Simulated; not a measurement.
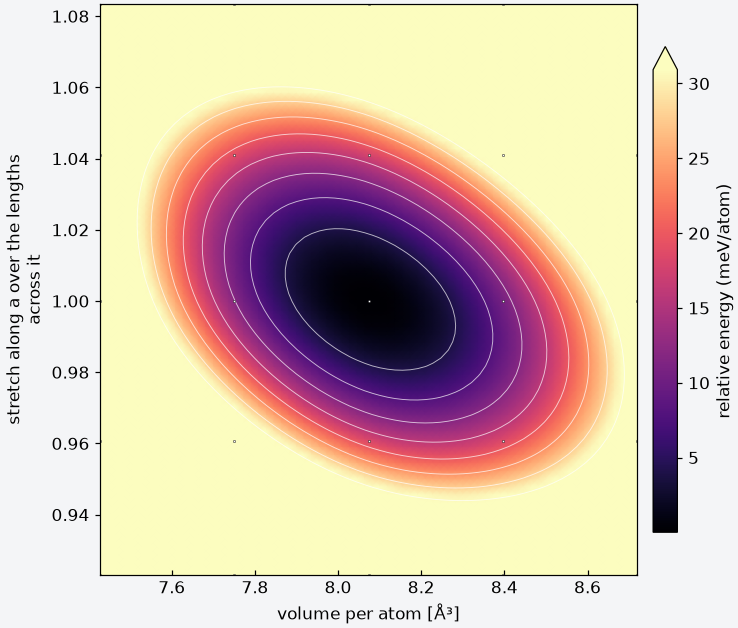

BN (Fmm2, No. 42; 2 atoms in the cell). 
- The energy is mapped over volume and the cell's shape.
- Coordinates scanned: (1) volume per atom; (2) stretch along a over the lengths across it, relative to the relaxed cell.
- Relaxed at each point: the atoms inside the fixed cell.
- The grid has 5 × 5 points.
- Points are written as (first, second).
- Energies: meV/atom, counted from the lowest grid point.
- Method: DFT LDA+D3(BJ), scalar-relativistic, plane waves, PAW. Settings: cutoff 520 eV, k-mesh 12×12×12, gaussian smearing 0.05 eV, no spin polarisation.

In the figure: a smooth colour map with a few white contour lines, dots at the grid points, one colour for all values above the top of the scale. Between grid points the surface is interpolated.

> Estimate the position of the minimum and the force constants in these coordinates.

The interpolated minimum is at volume per atom ≈ 8.074 Å³, the second coordinate ≈ 1.000. The curvatures there are about 0.43 eV/(Å³)² and 45 eV, with a cross term of about 1.7 eV/Å³ (per cell of 2 atoms). Round the minimum the valley is somewhat tilted: raising volume per atom shifts the best value of the second coordinate downwards (coupling k₁₂/√(k₁₁k₂₂) about 0.4).

PAW datasets: the set soft_1.

Timing: the run behind this (2 atoms in its input) took 4.7 min of wall time on one thread of Intel Xeon 6975P-C (Granite Rapids). Command: `dft run input.yaml --threads 1 --pin off --max-ram 2048MiB --backend cpu --events-out ev --progress --plain --runs-dir out`. The host was shared, so the time is rough. The program was a development build.
